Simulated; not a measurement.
## Run report: SiC, GW calculation

The run: GW calculation of SiC (P6₃mc, 8 atoms in the cell). Method and program: G0W0 on PBE, plane waves, PAW, no spin polarisation.

The structure derives from a Materials Project entry. The geometry comes from this level: r2SCAN.

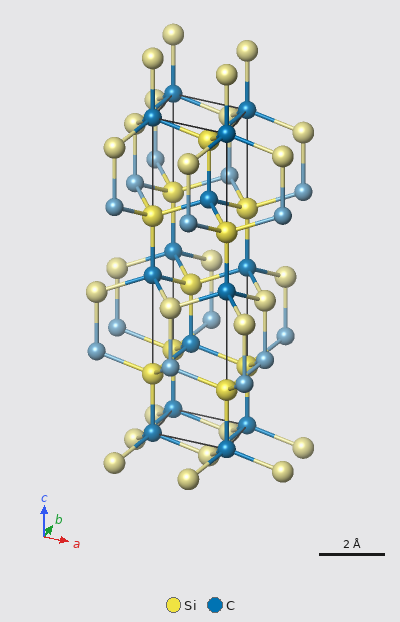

Figure 1. The input geometry (ball-and-stick view of the cell of the calculation, seen slightly off an axis; neighbours outside the cell are drawn fainter).

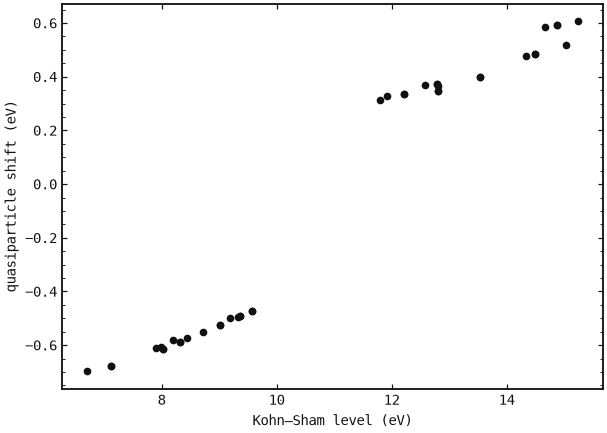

Figure 2. Quasiparticle corrections (linearised) against the Kohn–Sham levels, for the bands and k-points computed. On this mesh the gap goes from 2.22 to 3.01 eV.

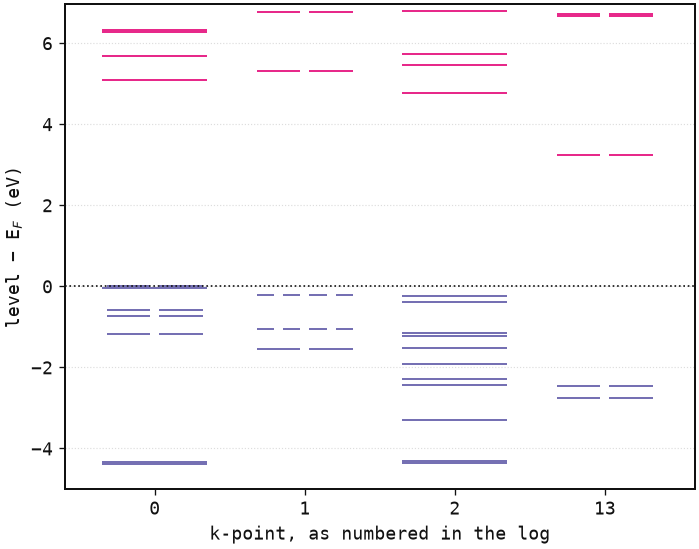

Figure 3. Kohn–Sham levels near the Fermi level (dotted) at the few k-points that the log prints; levels within 0.02 eV of each other stand side by side. Among these points the highest filled and lowest empty levels are 3.24 eV apart; the gap on the full mesh, 2.22 eV, has an edge at a point that isn't printed.

These pictures come from the run below.

### The input
```yaml
crystal:
  lattice:
    - [3.0775549649, 0.0, 0.0]
    - [-1.5387774824, 2.6652407811, 0.0]
    - [0.0, 0.0, 10.0767216789]
  atoms:
    - { symbol: Si, position: [0.6666666667, 0.3333333333, 0.93784153] }
    - { symbol: Si, position: [0.3333333333, 0.6666666667, 0.43784153] }
    - { symbol: Si, position: [0.0, 0.0, 0.687890391] }
    - { symbol: Si, position: [0.0, 0.0, 0.187890391] }
    - { symbol: C, position: [0.6666666667, 0.3333333333, 0.7498007685] }
    - { symbol: C, position: [0.3333333333, 0.6666666667, 0.2498007685] }
    - { symbol: C, position: [0.0, 0.0, 0.5004663105] }
    - { symbol: C, position: [0.0, 0.0, 0.0004663105] }
kpoints:
  mp_grid: { grid: [6, 6, 2] }
hamiltonian:
  xc: pbe
scf:
  occupations: { method: fixed }
gw:
  n_empty_bands: 246
  ecut_chi: 120
  qp_bands: [v2, c2]
  qp_kpoints: band_edges
  screening: { model: contour_deformation }
```

Command:
```bash
dft run input.yaml --threads 4 --pin off --max-ram 9216MiB --backend cpu --events-out ev --progress --plain --runs-dir out
```

### Log
```
Engine: dft, x86_64-unknown-linux-gnu
Pseudopotentials: kind: paw
Pseudopotential: Si, paw, valence charge 4, recommended cutoff 420 eV (normal), Si.paw
Pseudopotential: C, paw, valence charge 4, recommended cutoff 420 eV (normal), C.paw
Functional definition: PBE
  parameter kappa = 0.804
  parameter beta = 0.06672455060314922
  exchange = pbe_x(kappa = kappa, mu = beta*pi^2/3)
  correlation = pbe_c(beta = beta)
Crystal: 8 atoms, lattice volume = 82.654 Å³
Basis set: ecut = 420 eV, 1605 PW (Γ)
Bands: 24, of which v1, the nominal top of the filled ones, is band 16 counted from 1 (15 counted from 0)
Symmetry: 12 space group operations
Space group: P63mc (ITA 186), of the structure as read, at distance tolerance 4.4e-5 Å
k-points: 14 of 72
Non-local potential: Si, projectors of the file, l = 0: 2, l = 1: 2, l = 2: 2
Non-local potential: C, projectors of the file, l = 0: 2, l = 1: 2, l = 2: 1
PAW form: soft (Blöchl's): semilocal exchange-correlation on the pseudo side does not see the compensation charge
PAW one-centre angular grid: Si, 110 points (default); XC on 64 Gauss nodes
PAW one-centre angular grid: C, 110 points (default); XC on 64 Gauss nodes
Initial density: superposition of atomic densities (neutral atoms: chi_scale 0, normalization atom), corrected by the library's trained network
Initial wavefunctions: pseudopotential atomic-orbital guess
Functional: x = pbe(κ = 0.804, μ = 0.2195149727645171), c = pbe(β = 0.06672455060314922)
SCF iter   1: F=—  HF=-3548.609660 eV  |F-HF|=—  |Δ(HF+E_count)|=         —  Δρ=2.47e-3  dr2=5.18e-3  ethr=1.77e-3  ⟨swp⟩=4.3  Hψ=1508  notcnv=0  defer=80
preconditioner: auto → none  [insulator: Δε(μ)=2.199 eV  Ē_g=11.961 eV  n_scr=6 (ndim 8)  ℏωp=23.1 eV  f_vac=0.000  ε∞_Penn≈4.7]
SCF iter   2: F=—  HF=-3548.609808 eV  |F-HF|=—  |Δ(HF+E_count)|=   1.48e-4  Δρ=9.59e-4  dr2=4.63e-4  ethr=1.62e-5  ⟨swp⟩=2.3  Hψ=686  notcnv=0  defer=84
SCF iter   3: F=—  HF=-3548.609883 eV  |F-HF|=—  |Δ(HF+E_count)|=   7.55e-5  Δρ=4.27e-4  dr2=6.26e-5  ethr=1.45e-6  ⟨swp⟩=2.0  Hψ=484  notcnv=0  defer=84
SCF iter   4: F=—  HF=-3548.609990 eV  |F-HF|=—  |Δ(HF+E_count)|=   1.07e-4  Δρ=1.71e-4  dr2=2.65e-5  ethr=1.96e-7  ⟨swp⟩=2.0  Hψ=503  notcnv=0  defer=75
SCF iter   5: F=—  HF=-3548.609991 eV  |F-HF|=—  |Δ(HF+E_count)|=   1.28e-6  Δρ=3.33e-5  dr2=4.56e-7  ethr=8.27e-8  ⟨swp⟩=2.1  Hψ=461  notcnv=0  defer=83
SCF iter   6: F=-3548.609992 eV  HF=-3548.609992 eV  |F-HF|=3.70e-8  |Δ(HF+E_count)|=   9.16e-7  Δρ=8.34e-6  dr2=4.89e-8  ethr=3.13e-10  ⟨swp⟩=9.6  Hψ=1593  notcnv=0
SCF 1 converged in 6 iterations: F = -3548.609992 eV  dr2 = 4.89e-8
  greatest PAW one-centre occupation: 0.645 electrons in one spin orbital (limit 2), on the C atom at site 5 (counted from 0), in its partial waves of l = 0
NSCF: frozen V_eff on 14 k-points
G₀W₀ screening: q 1/14
G₀W₀ screening: q 2/14 (q-point 11)
G₀W₀ screening: q 3/14 (q-point 12)
G₀W₀ screening: q 4/14 (q-point 3)
G₀W₀ screening: q 5/14 (q-point 4)
G₀W₀ screening: q 6/14 (q-point 5)
G₀W₀ screening: q 7/14 (q-point 6)
G₀W₀ screening: q 8/14 (q-point 9)
G₀W₀ screening: q 9/14 (q-point 10)
G₀W₀ screening: q 10/14 (q-point 7)
G₀W₀ screening: q 11/14 (q-point 8)
G₀W₀ screening: q 12/14 (q-point 13)
G₀W₀ screening: q 13/14 (q-point 14)
G₀W₀ screening: q 14/14 (q-point 2)
G₀W₀ self-energy: k 1/10
G₀W₀ self-energy: k 2/10
G₀W₀ self-energy: k 3/10
G₀W₀ self-energy: k 4/10
G₀W₀ self-energy: k 5/10
G₀W₀ self-energy: k 6/10
G₀W₀ self-energy: k 7/10
G₀W₀ self-energy: k 8/10
G₀W₀ self-energy: k 9/10
G₀W₀ self-energy: k 10/10
SCF converged after 6 iterations
Free energy (F): -3548.609992 eV
Harris-Foulkes:  -3548.609992 eV  (|F-HF|=3.70e-8)
Internal energy: -3548.609992 eV  (E = F + TS)
E sigma→0 (E₀):  -3548.609992 eV
Fermi energy:    9.568809 eV
--- Per-component energies (eV) ---
  E_band       = 115.307323
  E_kinetic    = 543.361673
  E_local      = -419.066315  (includes V_loc(G=0)·N_el)
  E_nonlocal   = 207.377293
  E_hartree    = 129.106391
  E_xc         = -422.167966
  E_vxc        = -437.688436  (∫ρ·V_xc dr)
  E_paw        = -2448.387995  (= ΣΔE_a)
  E_vpaw       = -36.888733  (= ΣTr[D̂ρ^β])
  E_aug_tail   = 0.000050  (compensation charges beyond the density's cutoff)
  E_ewald      = -1138.833124
  E_smearing   = -0.000000  (= −TS)
  E_closure    = 0.000000  (closes the sum)
  Σ components = -3548.609992   (vs F -3548.609992, Δ=0.00e0)
--- Band table (eV; the first three rows and the last of 14) ---
  k-point 0: bands = ["-5.9253", "-4.7471", "-4.7103", "-2.3544", "0.9481", "5.1823", "5.2237", "8.3821", "8.3821", "8.8433", "8.8433", "8.9851", "8.9851", "9.5160", "9.5688", "9.5688", "14.6611", "15.2399", "15.8497", "15.8843", "16.5474", "16.5474", "16.5723", "16.5723"]
  k-point 1: bands = ["-5.6205", "-5.6205", "-3.3727", "-3.3727", "2.4573", "2.4573", "8.0223", "8.0223", "8.5260", "8.5260", "8.5260", "8.5260", "9.3625", "9.3625", "9.3625", "9.3625", "14.8696", "14.8696", "16.3262", "16.3262", "16.6372", "16.6372", "16.6372", "16.6372"]
  k-point 2: bands = ["-5.4452", "-4.2843", "-4.2449", "-1.9555", "1.3816", "5.1983", "5.2649", "6.2754", "7.1351", "7.2837", "7.6510", "8.0390", "8.3439", "8.4051", "9.1829", "9.3224", "14.3430", "15.0293", "15.3046", "16.3716", "16.7058", "17.0102", "17.1537", "17.2447"]
  k-point 13: bands = ["-1.3216", "-1.3216", "-1.2442", "-1.2442", "2.1987", "2.1987", "2.5080", "2.5080", "3.8238", "3.8238", "4.5487", "4.5487", "6.8154", "6.8154", "7.1183", "7.1183", "12.8080", "12.8080", "16.2465", "16.2465", "16.2812", "16.2812", "18.3455", "18.3455"]
--- G₀W₀: contour deformation, 6 samples at zero and on the imaginary axis and 1 off it, 72 q-points, 246 empty bands' worth ---
  eigenvalues of the whole cell's RPA ε∞ on this k-mesh (on a slab, of 1 + 4πα/V) = 6.9443, 7.0254, 7.0254; static W/v taken at q = 0 is 0.142798
  bands read: the sum over 262 bands ends inside a degenerate multiplet in 1 slot, whose members it reads at an even weight; the widest, k=12: bands 262 to 263 (counted from 1) at 1/2 each
  gw.qp_kpoints: band_edges: 10 of 14 stored k-points solved, in 1 pass; an edge of the gap read off the rows below is read off those points alone
    valence top: of the k-points left out ik 8 came nearest to being solved in a further pass, in band 16 (counted from 1, as in the quasiparticle table): it holds the edge there only if its correction is more favourable than any solved in that band by at least 0.933 eV; those differ by 0.203 eV
    conduction bottom: of the k-points left out ik 10 came nearest to being solved in a further pass, in band 17 (counted from 1, as in the quasiparticle table): it holds the edge there only if its correction is more favourable than any solved in that band by at least 1.085 eV; those differ by 0.277 eV
    ik  band        ε_KS         Σx   Σc(E_QP)       V_xc       Z   E_QP_lin       E_QP  E_QP is
     0    15      9.5688   -18.3502     2.1156   -15.7639  0.7901     9.0967     9.0982  root
     0    16      9.5688   -18.3502     2.1156   -15.7639  0.7901     9.0967     9.0982  root
     0    17     14.6611    -9.1243    -4.7630   -14.4699  0.8025    15.2463    15.2436  root
     0    18     15.2399    -8.9363    -4.8934   -14.4325  0.7998    15.8459    15.8427  root
     1    15      9.3625   -18.3891     2.1730   -15.7252  0.7893     8.8699     8.8716  root
     1    16      9.3625   -18.3891     2.1730   -15.7252  0.7893     8.8699     8.8716  root
     1    17     14.8696    -9.0641    -4.8056   -14.4598  0.8017    15.4624    15.4596  root
     1    18     14.8696    -9.0641    -4.8056   -14.4598  0.8017    15.4624    15.4596  root
     2    15      9.1829   -18.2870     2.1367   -15.6533  0.7891     8.6841     8.6859  root
     2    16      9.3224   -18.4877     2.1877   -15.8072  0.7891     8.8279     8.8296  root
     2    17     14.3430    -7.4891    -4.6654   -12.6296  0.8080    14.8198    14.8180  root
     2    18     15.0293    -7.5140    -4.8158   -12.8472  0.8031    15.5492    15.5468  root
     3    15      9.0113   -18.4449     2.2622   -15.6594  0.7881     8.4859     8.4879  root
     3    16      9.0113   -18.4449     2.2622   -15.6594  0.7881     8.4859     8.4879  root
     3    17     14.4998    -7.5285    -4.7044   -12.7155  0.8070    14.9843    14.9824  root
     3    18     14.4998    -7.5285    -4.7044   -12.7155  0.8070    14.9843    14.9824  root
     4    15      8.1995   -18.0427     2.3102   -15.1557  0.7860     7.6199     7.6227  root
     4    16      8.7256   -18.5872     2.3594   -15.6796  0.7866     8.1750     8.1774  root
     4    17     12.5731    -7.4987    -4.2554   -12.1218  0.8147    12.9417    12.9408  root
     4    18     12.8095    -7.1602    -4.3050   -11.8302  0.8125    13.1754    13.1745  root
     5    15      8.3206   -18.5010     2.4557   -15.4603  0.7850     7.7327     7.7355  root
     5    16      8.3206   -18.5010     2.4557   -15.4603  0.7850     7.7327     7.7355  root
     5    17     12.7813    -7.3621    -4.3050   -12.0387  0.8136    13.1537    13.1528  root
     5    18     12.7813    -7.3621    -4.3050   -12.0387  0.8136    13.1537    13.1528  root
     6    15      7.9905   -18.3760     2.4664   -15.3066  0.7838     7.3844     7.3876  root
     6    16      8.4458   -18.6353     2.4432   -15.6197  0.7853     7.8707     7.8733  root
     6    17     11.7924    -7.4228    -4.0467   -11.7822  0.8153    12.1056    12.1050  root
     6    18     11.9227    -7.3283    -4.1480   -11.8028  0.8168    12.2498    12.2492  root
     7    15      8.0155   -18.5426     2.5468   -15.3855  0.7833     7.4020     7.4053  root
     7    16      8.0155   -18.5426     2.5468   -15.3855  0.7833     7.4020     7.4053  root
     7    17     12.2086    -7.4518    -4.1317   -11.9194  0.8144    12.5452    12.5445  root
     7    18     12.2086    -7.4518    -4.1317   -11.9194  0.8144    12.5452    12.5445  root
    12    15      6.7001   -17.8784     2.7246   -14.4611  0.7762     6.0023     6.0075  root
    12    16      7.8971   -18.6771     2.5562   -15.5144  0.7824     7.2874     7.2906  root
    12    17     13.5414    -7.0869    -4.3525   -11.8369  0.8098    13.9400    13.9389  root
    12    18     13.5414    -7.0869    -4.3525   -11.8369  0.8098    13.9400    13.9389  root
    13    15      7.1183   -18.3151     2.7270   -14.9142  0.7779     6.4397     6.4444  root
    13    16      7.1183   -18.3151     2.7270   -14.9142  0.7779     6.4397     6.4444  root
    13    17     12.8080    -6.8367    -4.2680   -11.4512  0.8160    13.1554    13.1546  root
    13    18     12.8080    -6.8367    -4.2680   -11.4512  0.8160    13.1554    13.1546  root
```

### Key numbers

```tsv
quantity	value
outcome	converged
space group (tolerance 0.01 Å)	P6₃mc (186)
electrons treated	32
free energy	−3548.6100 eV
Fermi energy	9.569 eV
gap on the k-point mesh	2.22 eV
quasiparticle gap on the mesh	3.01 eV
hardware	4 threads of Intel Xeon @ 2.90GHz (Ice Lake), 12 GiB of memory available, shared host
wall time	74 s (CPU time 4.5 min)
peak memory	1.2 GiB
```

### Remarks

The GW levels are not extrapolated in basis or mesh.
